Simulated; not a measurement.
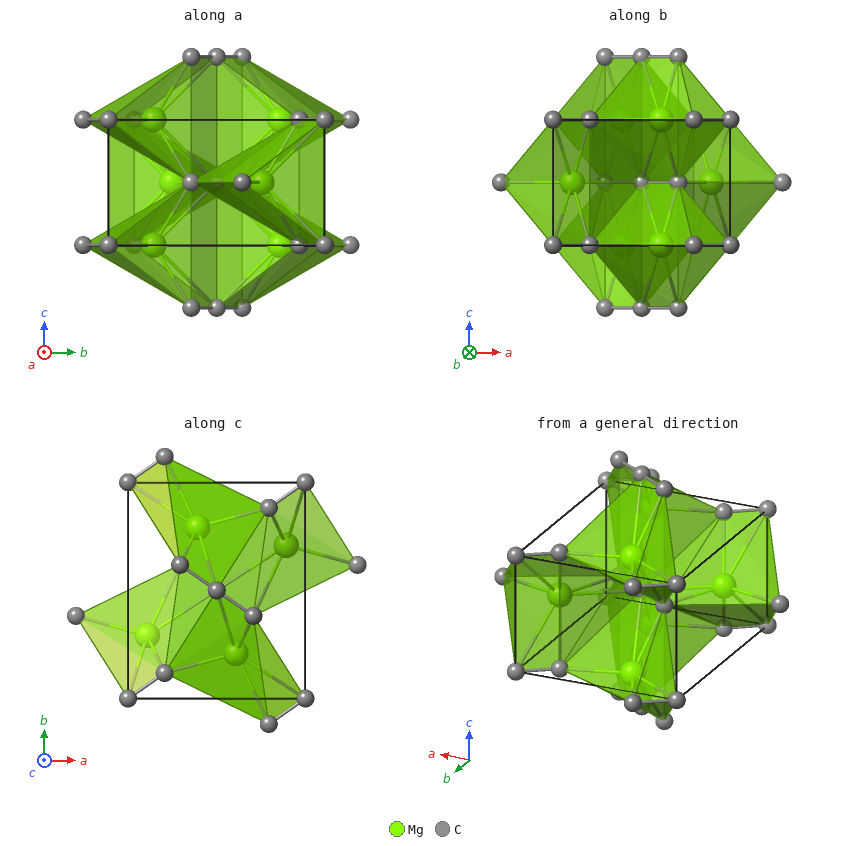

The image is a polyhedral drawing of a crystal, viewed along the a axis, along the b axis, along the c axis and from a general direction. The wireframe shows the conventional unit cell. A few atoms beyond the faces are included.

The cell measures a = 5.291 Å, b = 6.448 Å, c = 3.742 Å, α = 90.00°, β = 90.00°, γ = 90.00°.

Bonds shown: C–C up to 1.76 Å, C–Mg up to 2.78 Å (cut-off distances).

The composition is Mg₂C₃.

> Which of the 230 space groups is it?

Pnnm (No. 58), with Mg on 4g, C on 4g and C on 2a.

> Which atoms are bonded to Mg?

Each Mg has seven C at about 2.2 to 2.7 Å.

> What extended units do the bonds make?

The bonds build a three-dimensional framework.

Provenance: a structure listed in the Materials Project. Earlier steps of the study may have refined or changed the cell and positions. The program was used for an electronic-structure calculation on it.

Run time: the PBE single point behind this (10 atoms in its input) took 7.3 s of wall time on one thread of Intel Xeon Platinum 8375C (Ice Lake), with a peak memory of 0.47 GiB. The host was shared with other jobs. The program was a development build.
